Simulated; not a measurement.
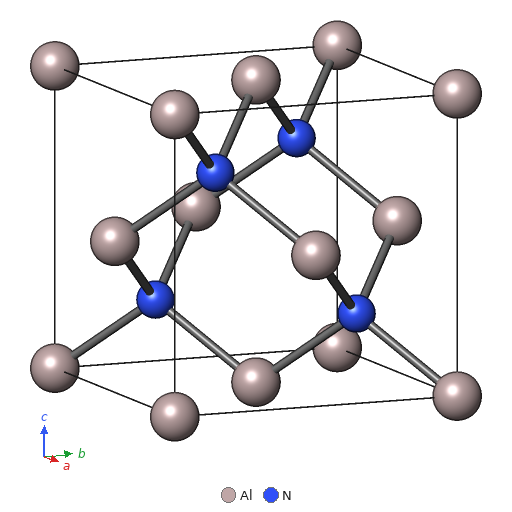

System: AlN, space group F-43m (No. 216). The picture shows the conventional cell.

The given structure:
```yaml
crystal:
  lattice:
    - [0.00000, 2.18681, 2.18681]
    - [2.18681, 0.00000, 2.18681]
    - [2.18681, 2.18681, 0.00000]
  atoms:
    - { symbol: Al, position: [0.00000, 0.00000, 0.00000] }
    - { symbol: N, position: [0.75000, 0.75000, 0.75000] }
```

Computed with an electronic-structure code: optical phonons of an insulator on the approach to the zone centre along x, y and z with the field of polar modes, imaginary frequencies are negative; plane waves with PAW datasets. Level: PBE, no spin polarisation.

wave cutoff 420 eV; k mesh 10×10×10; occupations fixed; volume relative to the relaxed cell 0.98.

Predict the polar optical modes, transverse and longitudinal, approaching the zone centre along x.

The transverse (TO, twofold) lines lie at 653.4 and the longitudinal (LO) ones at 887.6 cm⁻¹, the same along x, y and z by the cubic symmetry.

| at | frequency (cm⁻¹) | degeneracy | dipole strength ((D/Å)²/amu) |
| --- | --- | --- | --- |
| x | 653.4 | 2 | 32.5 |
| x | 887.6 | 1 | 16.2 |

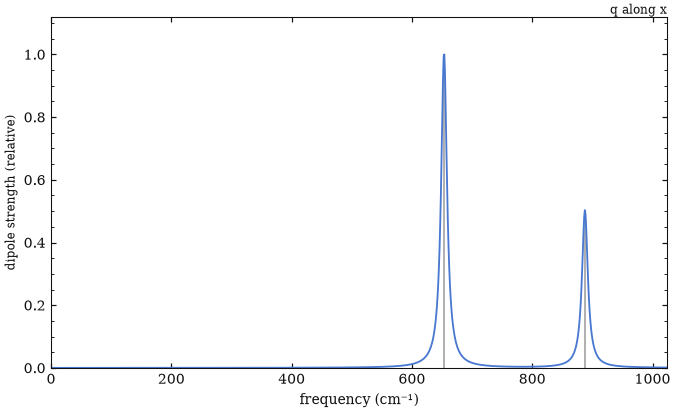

Lines are broadened by Lorentzians of 12 cm⁻¹ full width; the spectrum is scaled to its strongest line.

Cost: the PBE phonon run behind this needed 12 s of wall time on one thread of AMD EPYC 9R45 (Zen 5), with a peak memory of 0.5 GiB. The command was `dft run input.yaml --threads 1 --pin off --max-ram 3072MiB --backend cpu --events-out ev --progress --plain --runs-dir out`. The host was shared with other jobs. The program was a development build.
